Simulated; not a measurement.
Consider BeNi.

Space group Pm-3m; the calculation finds a residual pressure of about 5 GPa at this fixed cell; computed without spin polarisation. The cell comes from a database of computed structures, not from a measurement.

```cif
data_structure
_symmetry_space_group_name_H-M 'P 1'
_symmetry_Int_Tables_number 1
_cell_length_a 2.5870
_cell_length_b 2.5870
_cell_length_c 2.5870
_cell_angle_alpha 90.000
_cell_angle_beta 90.000
_cell_angle_gamma 90.000
_cell_volume 17.31
loop_
_atom_site_label
_atom_site_type_symbol
_atom_site_fract_x
_atom_site_fract_y
_atom_site_fract_z
_atom_site_occupancy
Be1 Be 0.00000 0.00000 0.00000 1
Ni1 Ni 0.50000 0.50000 0.50000 1
```

Computed with DFT PBE, scalar-relativistic, plane waves, PAW.

**Which states lie at the band edges, or at the Fermi level if it is a metal?**

The calculation finds no gap at the Fermi level. The states at the Fermi level: Ni 3d (75 %) and Ni 4s (20 %) by Löwdin projection on a minimal orbital set; in space Ni about 95 % and Be little.

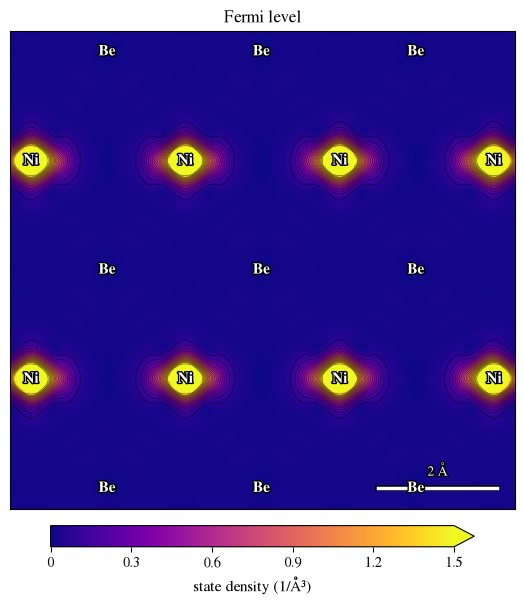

Computed densities of these states (window −0.25 to +0.25 eV about the Fermi level) on the (011̄) plane of the conventional cell.

Core electrons are frozen (PAW), so the fields are smoothed inside the atomic spheres.

Cost of the run: 3.9 s on 1 thread of Arm Neoverse N1, with other jobs on the host, peak memory 0.29 GiB.
